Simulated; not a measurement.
## Energy of MoS₂ along a strain of the cell

System: MoS₂ (3 atoms in the cell).
Method: DFT PBE+D3(BJ), scalar-relativistic, plane waves, PAW, no spin polarisation.

The 5 runs differ only in the geometry, by a strain of the cell at fixed fractional positions. Against run 3, the strain is εxx = −0.93 η and εyy = η. The structure derives from an entry of the Crystallography Open Database.

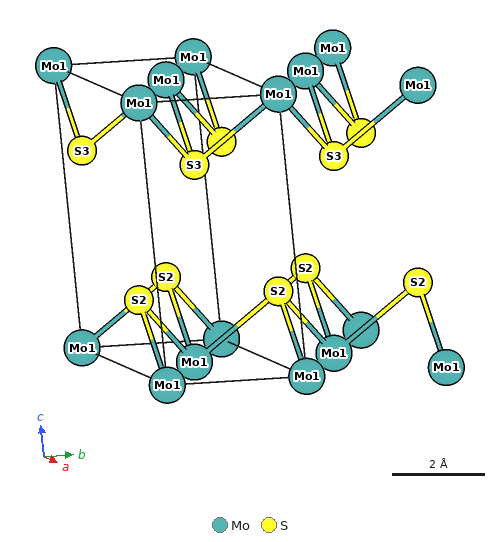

Figure 1. The structure of run 3 (ball-and-stick view of the cell 2 times as large as that of the calculation, set on its symmetry axes, repeated 1 × 2 × 1, seen slightly off an axis; atoms are numbered from 1 in the order of the input).

### Input of run 3
```yaml
crystal:
  lattice:
    - [1.6254811896, 0.8706306528, 5.9589013495]
    - [-1.6254811896, 0.8706306528, 5.9589013495]
    - [0.0, -1.7412613057, 5.9589013495]
  atoms:
    - { symbol: Mo, position: [0.0, 0.0, 0.0] }
    - { symbol: S, position: [0.7563304588, 0.7563304588, 0.7563304588] }
    - { symbol: S, position: [0.2436695412, 0.2436695412, 0.2436695412] }
basis:
  ecutwfc: 420
kpoints:
  mp_grid: { grid: [18, 18, 18] }
hamiltonian:
  xc: pbe
  dispersion: d3bj
scf:
  occupations: { method: gaussian, width: 0.15 }
output:
  forces: true
  stress: true
  eigenvalues: true
```

Command:
```bash
dft run input.yaml --threads 1 --pin off --max-ram 2560MiB --backend cpu --events-out ev --progress --plain --runs-dir out
```

Lattice vectors (Å) and fractional positions of run 3:
```
   1.625481    0.870631    5.958901
  -1.625481    0.870631    5.958901
   0.000000   -1.741261    5.958901
Mo  0.000000  0.000000  0.000000
S   0.756330  0.756330  0.756330
S   0.243670  0.243670  0.243670
```

Run 4 differs from it as follows:
```diff
-    - [1.6254811896, 0.8706306528, 5.9589013495]
-    - [-1.6254811896, 0.8706306528, 5.9589013495]
-    - [0.0, -1.7412613057, 5.9589013495]
+    - [1.5079765253, 0.9384720024, 5.9589013495]
+    - [-1.5079765253, 0.9384720024, 5.9589013495]
+    - [0.0, -1.8769440048, 5.9589013495]
```

### Results, with one run withheld

| run | strain parameter η (%) | free energy per atom, from the lowest run given (meV) | pressure (GPa) |
| --- | --- | --- | --- |
| 1 | −9.7351 | 368.87 | 9.69 |
| 2 | −3.8961 | 103.13 | 3.33 |
| 3 | 0.0000 | 0.00 | 0.86 |
| 4 | 7.7922 | ? | ? |
| 5 | 19.4805 | 435.64 | 11.75 |

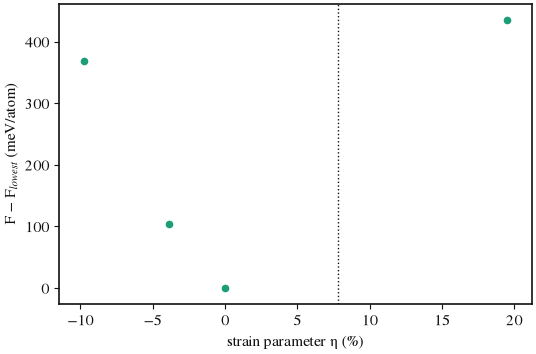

Figure 2. Free energy per atom of the runs given; the dotted line marks run 4.

Estimate the energy of run 4 from the others.

A quadratic polynomial in the coordinate, fitted to the 4 runs given, misses them by at most 1.49 meV per atom. With x = η − 1.4623, it reads F = −20.541 − 11.772 x + 2.0583 x² (meV per atom). At run 4 it gives −12.59 meV per atom, and the run itself gives −0.27. The fit has its minimum at η = 4.3219 %.

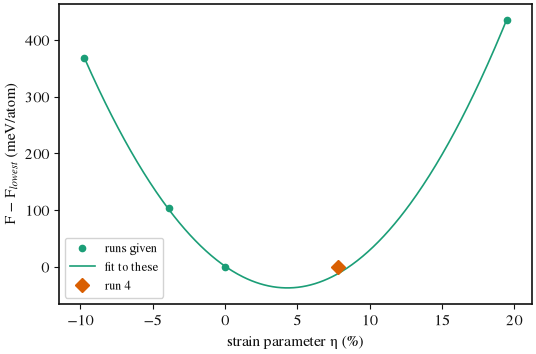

Figure 3. The fit and the withheld run.

### Output, shortened to warnings, some set-up lines, iterations and results (run 4)
```
Basis set: ecut = 420 eV, 997 PW (Γ), FFT grids on a1−a2, a1−a3, a1, exchange–correlation on 48×48×90 points (8 copies of the dense FFT grid, shifted against one another)
Symmetry: 4 space group operations
k-points: 1550 of 5832
Initial density: superposition of atomic densities (neutral atoms: chi_scale 0, normalization atom), corrected by the library's trained network
[...]
SCF iter   1: F=—  HF=-6763.169953 eV  |F-HF|=—  |Δ(HF+E_count)|=         —  Δρ=6.01e-3  dr2=3.76e-2  ethr=1.77e-3  ⟨swp⟩=5.0  Hψ=140070  notcnv=0
SCF iter   2: F=—  HF=-6763.166880 eV  |F-HF|=—  |Δ(HF+E_count)|=   3.07e-3  Δρ=3.22e-3  dr2=1.31e-2  ethr=1.45e-4  ⟨swp⟩=1.0  Hψ=38750  notcnv=0
SCF iter   3: F=—  HF=-6763.165655 eV  |F-HF|=—  |Δ(HF+E_count)|=   1.22e-3  Δρ=4.72e-4  dr2=4.92e-4  ethr=5.03e-5  ⟨swp⟩=1.4  Hψ=30872  notcnv=0
SCF iter   4: F=—  HF=-6763.165583 eV  |F-HF|=—  |Δ(HF+E_count)|=   7.21e-5  Δρ=1.92e-4  dr2=2.55e-5  ethr=1.89e-6  ⟨swp⟩=2.1  Hψ=35907  notcnv=0
SCF iter   5: F=—  HF=-6763.165611 eV  |F-HF|=—  |Δ(HF+E_count)|=   2.79e-5  Δρ=5.70e-5  dr2=2.93e-6  ethr=9.81e-8  ⟨swp⟩=2.2  Hψ=37394  notcnv=0
SCF iter   6: F=—  HF=-6763.165613 eV  |F-HF|=—  |Δ(HF+E_count)|=   1.53e-6  Δρ=1.57e-5  dr2=1.31e-7  ethr=1.13e-8  ⟨swp⟩=2.0  Hψ=38580  notcnv=0
SCF iter   7: F=-6763.165613 eV  HF=-6763.165613 eV  |F-HF|=7.59e-9  |Δ(HF+E_count)|=   1.79e-7  Δρ=3.36e-6  dr2=6.12e-9  ethr=3.85e-10  ⟨swp⟩=5.0  Hψ=103691  notcnv=0
SCF 1 converged in 7 iterations: F = -6763.165613 eV  dr2 = 6.12e-9
SCF converged after 7 iterations
Free energy (F): -6763.165613 eV
Harris-Foulkes:  -6763.165613 eV  (|F-HF|=7.59e-9)
Internal energy: -6763.155296 eV  (E = F + TS)
E sigma→0 (E₀):  -6763.160455 eV
Entropy (-TS):   -0.010317 eV (-3.439 meV/atom)
Fermi energy:    11.999224 eV
--- Per-component energies (eV) ---
  E_band       = -131.054956
  E_kinetic    = 657.023043
  E_local      = -1770.790826  (includes V_loc(G=0)·N_el)
  E_nonlocal   = 199.722173
  E_hartree    = 670.913381
  E_xc         = -378.680824
  E_vxc        = -405.296108  (∫ρ·V_xc dr)
  E_paw        = -4401.673998  (= ΣΔE_a)
  E_vpaw       = -153.541675  (= ΣTr[D̂ρ^β])
  E_aug_tail   = 0.000043  (compensation charges beyond the density's cutoff)
  E_ewald      = -1738.316910
  E_disp       = -1.351378  (pairwise vdW)
  E_smearing   = -0.010317  (= −TS)
  E_closure    = 0.000000  (closes the sum)
  Σ components = -6763.165613   (vs F -6763.165613, Δ=0.00e0)
--- Forces (eV/Å), atoms counted from 1 ---
  atom   1  Mo     0.00000000    -0.00000000    -0.00000000
  atom   2  S      0.00000000     0.35560713     0.02869136
  atom   3  S      0.00000000    -0.35560713    -0.02869136
  max |Σ_I F_I| component: 5.55e-17 eV/Å
--- Stress (GPa, compression-positive) ---
        9.778807      -0.000000       0.000000
       -0.000000      -7.457099       3.585860
        0.000000       3.585860       0.283696
  P = ⅓ Tr σ = 0.8685 GPa (8.685 kbar)
```

Cost: 5 timed runs behind this (PBE+D3(BJ) single point; inputs of 3 atoms) needed 19 to 21 s of wall time each (median 19 s), on one thread of AMD EPYC 9R45 (Zen 5). The hosts were shared, so the times are rough. The program was a development build.
